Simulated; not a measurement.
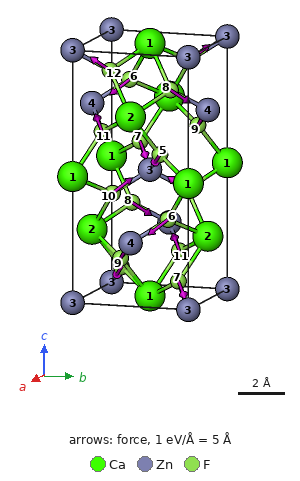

Starting geometry of solid CaZnF4 (built on the measured structure type) with the computed forces as purple arrows. The picture is a ball-and-stick view of the conventional cell (2 times the calculation's cell), seen slightly off an axis. Lengths and directions refer to the drawn axes.

Computed with DFT, LDA, plane waves, PAW.

Input file:
```yaml
crystal:
  lattice:
    - [-2.6723944305, 2.6723944305, 5.6155300558]
    - [2.6723944305, -2.6723944305, 5.6155300558]
    - [2.6723944305, 2.6723944305, -5.6155300558]
  atoms:
    - { symbol: Ca, position: [0.5, 0.5, 0.0] }
    - { symbol: Ca, position: [0.25, 0.75, 0.5] }
    - { symbol: Zn, position: [0.0, 0.0, 0.0] }
    - { symbol: Zn, position: [0.75, 0.25, 0.5] }
    - { symbol: F, position: [0.2609893578, 0.3507872428, 0.4392226882] }
    - { symbol: F, position: [0.1007872428, 0.1615645547, 0.589797885] }
    - { symbol: F, position: [0.9115645547, 0.8217666696, 0.5607773118] }
    - { symbol: F, position: [0.5717666696, 0.5109893578, 0.410202115] }
    - { symbol: F, position: [0.4890106422, 0.8992127572, 0.0607773118] }
    - { symbol: F, position: [0.6492127572, 0.0884354453, 0.910202115] }
    - { symbol: F, position: [0.8384354453, 0.4282333304, 0.9392226882] }
    - { symbol: F, position: [0.1782333304, 0.7390106422, 0.089797885] }
kpoints:
  mp_grid: { grid: [6, 6, 6] }
hamiltonian:
  xc: lda
scf:
  occupations: { method: fermi_dirac, width: 0.02 }
relax:
  f_tol: 0.005
  cell: {}
```

Command:
```bash
dft run input.yaml --threads 4 --pin off --max-ram 7372MiB --backend cpu --events-out ev --progress --plain --runs-dir out
```

> What follows when this structure is relaxed?

It isn't relaxed: the largest force vector, on F atoms, is 0.23 eV/Å. Measured relative to the changing cell, the final displacements run against the starting forces (cosine between the two patterns −0.40). After 8 accepted moves (11 points after the start) the energy has fallen by 43.0 meV per atom. The largest force component goes from 0.15 to 0.00036 eV/Å. Pressure: −8.96 GPa at the start and −0.01 GPa at the end. The SCF was repeated 3 times at an unchanged geometry on a basis and grid sized afresh for the cell, which shifted the energy by 4.4 meV per atom at most. The largest moves relative to the cell, 0.080 Å, are those of 8 atoms (F5, F6, F7, F8 and others). F6 goes along [−3 −2 2]. Ca and Zn stay in place. The drawn cell changes as follows: a = b 5.345 → 5.155 Å (−3.6 %), c 11.231 → 10.741 Å (−4.4 %); the volume changes by −11.0 %. Among the contacts that change: Ca1–F11 2.416 → 2.313 Å, Ca1–F10 2.355 → 2.277 Å, Zn3–F10 1.952 → 1.905 Å. Bond angles that change, for instance: F5–Zn3–F7 120.5° → 117.9°. The space group stays I4_1/a (No. 88). The run took 96 s on 4 threads of Arm Neoverse N1, with other jobs on the host, peak memory 0.71 GiB.
